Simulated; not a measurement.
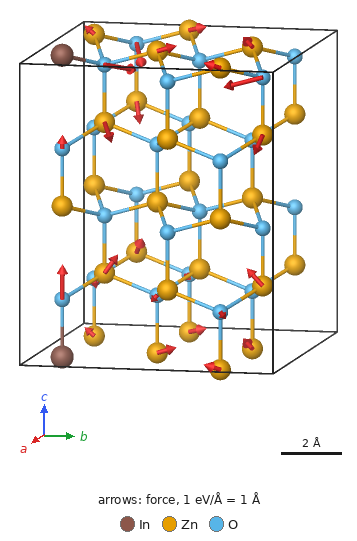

Starting geometry of a defect cell of composition Zn23InO24 (cell charge +1) with the computed forces as red arrows. A ball-and-stick model of the cell of the calculation, reduced to other axes, seen slightly off an axis. Lengths and directions refer to the drawn axes.

Method: DFT, PBE, plane-wave PAW, default files, scalar-relativistic, frozen cores. (plane-wave cutoff 420 eV; k-point mesh 3 × 4 × 3; occupations fermi dirac; smearing width 0.01 eV; no spin polarisation; potentials kind: paw, frozen_core: stored; atoms relaxed in a fixed cell; force threshold 0.02 eV/Å; at most 50 steps)

Is this structure relaxed? If not, where do the atoms go?

It isn't relaxed: the largest force vector, on O atoms, is 1.58 eV/Å. The final displacements follow the starting forces only in part (cosine between the two patterns 0.83). After 4 geometry steps the energy has fallen by 0.521 eV per cell of the calculation. The largest force component goes from 1.5 to 0.0087 eV/Å. The atom that moves furthest is an O atom (0.10 Å along [−1 −3 −1]). Largest moves by element: O 0.10 Å, Zn 0.09 Å, In 0.03 Å. The cell stays as it was. Some distances before and after: In–O 1.988 → 2.078 Å, In–O 1.974 → 2.059 Å, O–Zn 1.974 → 2.015 Å, O–Zn 1.988 → 2.023 Å. Among the angles between lasting bonds that change: O–Zn–O 110.8° → 104.1°, Zn–O–Zn 108.1° → 103.6°, Zn–O–Zn 108.1° → 112.4°.

Limits of the set-up: the periodic images lie only 6.5 Å apart, so the values are limited by the cell's size; the cell is charged, on a uniform background, and energies carry no finite-size correction.

The run behind this (48 atoms in its input) needed 5.3 min of wall time on 4 threads of Intel Xeon Platinum 8488C (Sapphire Rapids), with a peak memory of 4.9 GiB. Launch command: `dft run input.yaml --threads 4 --pin off --max-ram 8192MiB --backend cpu --events-out ev --progress --plain --runs-dir out`. The host was shared, so the time is rough. The program was a development build.
